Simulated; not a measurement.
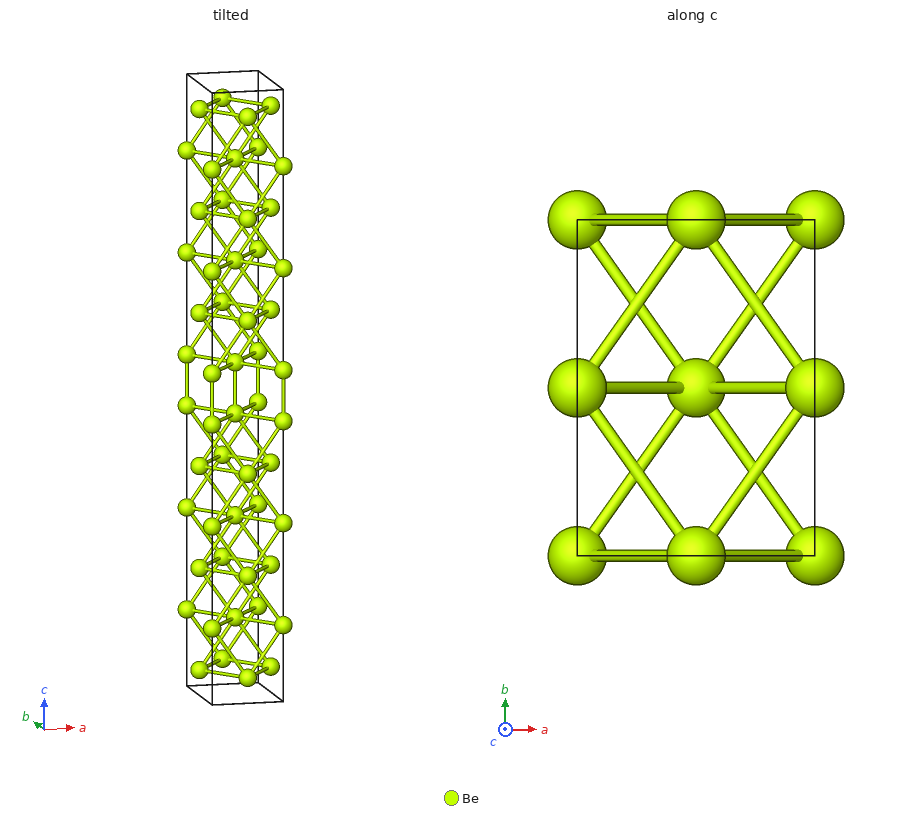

This ball-and-stick model is shown slightly off an axis and along the c axis. Atoms at the boundary of the conventional unit cell (the box) are drawn once for each face, edge or corner they touch.

> Determine the atoms per cell.

24 (beryllium), counting shared atoms by their share.

> What lattice type does the structure have?

Face-centred orthorhombic.

> Describe the bonded network.

The bonds build a three-dimensional framework.

The structure was taken from a structure listed in the Materials Project. The cell was then strained or its atoms displaced on purpose. An electronic-structure calculation with the program was run on it.

At this level of theory the cell isn't at rest (compressed, at 6 GPa and force components up to 2.2 eV/Å), so its distances can differ from those at equilibrium, the more so the softer the solid.

Timing: the PBE single point behind this (6 atoms in its input) needed 22 s (wall time) on 2 threads of Arm Neoverse V1, with a peak memory of 0.87 GiB. The host was shared, and the program was a development build.
